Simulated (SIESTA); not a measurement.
System: ZnSnO₃ (space group R3c).

How it was computed, with SIESTA 5.4.2: DFT in numerical atomic orbitals with pseudopotentials, no spin polarisation; energies at scaled volumes of the given cell, shape and fractions fixed, counted from the fit's minimum, third-order Birch-Murnaghan fit. All runs: no spin polarisation.

```json
{"setting": "occupations", "value": "Fermi–Dirac"}
{"setting": "smearing width", "value": "0.05 eV"}
{"setting": "potentials", "value": "PseudoDojo 0.4 standard, converted to PSML, two zetas on semicore shells"}
```

Settings that differ: PBE: k mesh 6×6×6; LDA: k mesh 4×4×4.

Predict the pressure against volume, with one curve for each functional. The cases: PBE; LDA.

The fitted equilibrium volumes, smallest first, are LDA 11.169, PBE 11.954 Å³/atom. The fitted bulk moduli, smallest first, are PBE 165.8, LDA 202.9 GPa. For PBE, the pressure falls from 15.78 GPa at volume 11.05 Å³/atom to −6.24 GPa at 12.46 Å³/atom, and changes sign near 11.95 Å³/atom. For LDA, the pressure falls from 2.21 GPa at volume 11.05 Å³/atom to −16.98 GPa at 12.46 Å³/atom, and changes sign near 11.17 Å³/atom.

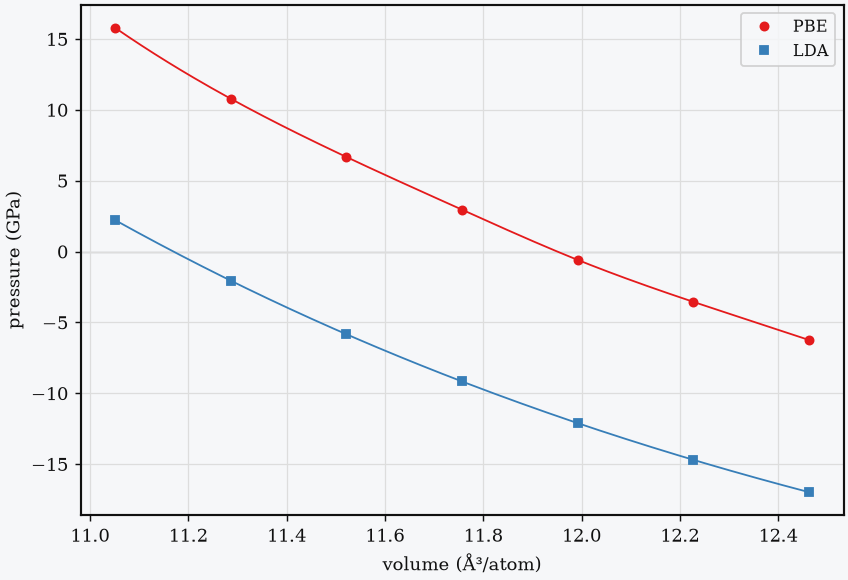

Caveats: mulliken charges of long orbitals; short basis over semicore shells; valence orbitals made in semicore potential; the atomic fractions, and in a volume scan the shape, are frozen while scaling, which makes layered, chain and framework solids too stiff.

Wall time of the runs with 10 atoms in the input, where recorded: PBE single point (7 runs), 2.5 to 3.2 min each; LDA single point (6 runs), 9 to 12 min each; PBE equation of state, 20 min; LDA equation of state, 60 min. They ran on one thread of Intel Xeon 6975P-C (Granite Rapids) or Intel Xeon at 2.5 GHz (Skylake/Cascade Lake). The times give a sense of scale, and aren't a controlled comparison. The hosts were shared with other jobs, which can slow a run.
